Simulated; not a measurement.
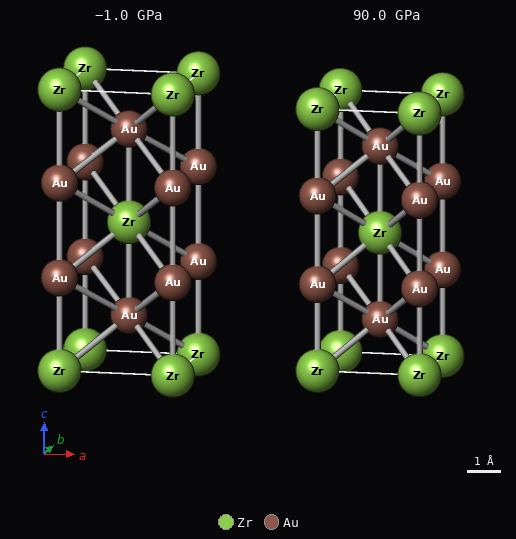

Crystalline ZrAu2 (set up in I4/mmm), relaxed (cell and atoms) at several target pressures. The picture shows the first and the last member. Style: ball-and-stick. Shown: the conventional cell (2 times the calculation's cell), slightly off an axis. Lengths and directions refer to the drawn axes.

Computed with an electronic-structure code: DFT PBEsol, scalar-relativistic, plane waves, PAW. (plane-wave cutoff 420 eV; k-point mesh 16 × 16 × 16 at −1.0 to 25.0, 18 × 18 × 18 at 50.0 and 90.0 GPa; occupations gaussian; smearing width 0.1 eV; no spin polarisation; cell and atoms relaxed; force threshold 0.008 eV/Å)

```
pressure (GPa)  volume (Å³/atom)  a (Å)  c (Å)
          −1.0            18.372  3.550  8.746
           0.0            18.258  3.542  8.733
           1.0            18.153  3.534  8.719
           4.0                 ?      ?      ?
          12.0            17.165  3.460  8.602
          25.0            16.304  3.394  8.490
          50.0            15.121  3.301  8.328
          90.0            13.862  3.196  8.142
```

**Estimate the missing row from the others, and compare with the calculation.**

Murnaghan's form V = V₀(1 + B′P/B₀)^(−1/B′), with V₀ = 18.258 Å³ from the row at zero pressure, fits the other rows with B₀ = 172 GPa and B′ = 4.28 (largest miss 0.012 Å³). At 4.0 GPa it gives 18.258 × (1 + 4.28 × 4.0/172)^(−1/4.28) = 17.858 Å³ per atom. The calculation gives 17.844 Å³/atom (a = 3.511 Å, c = 8.685 Å). The estimate is 0.014 Å³/atom too high. From the first member to the last: Zr–Zr 3.550 → 3.196 Å, Au–Au 2.886 → 2.615 Å, Au–Zr 2.911 → 2.647 Å.

The whole series:

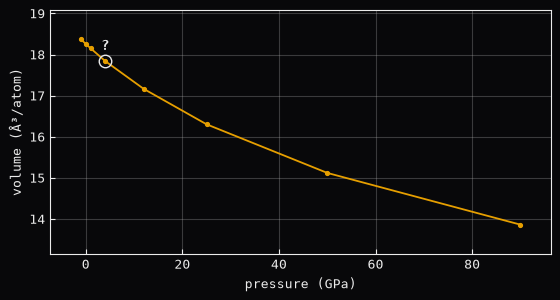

Time and hardware: 8 of the runs behind this (inputs of 3 atoms) needed 39 to 73 s of wall time each (median 49 s), on one thread (processor not recorded). Among them: PBEsol cell relaxation, 65 s. Launch command: `dft run input.yaml --threads 1 --pin off --max-ram 1331MiB --backend cpu --events-out ev --progress --plain --runs-dir out`. The program was a development build.
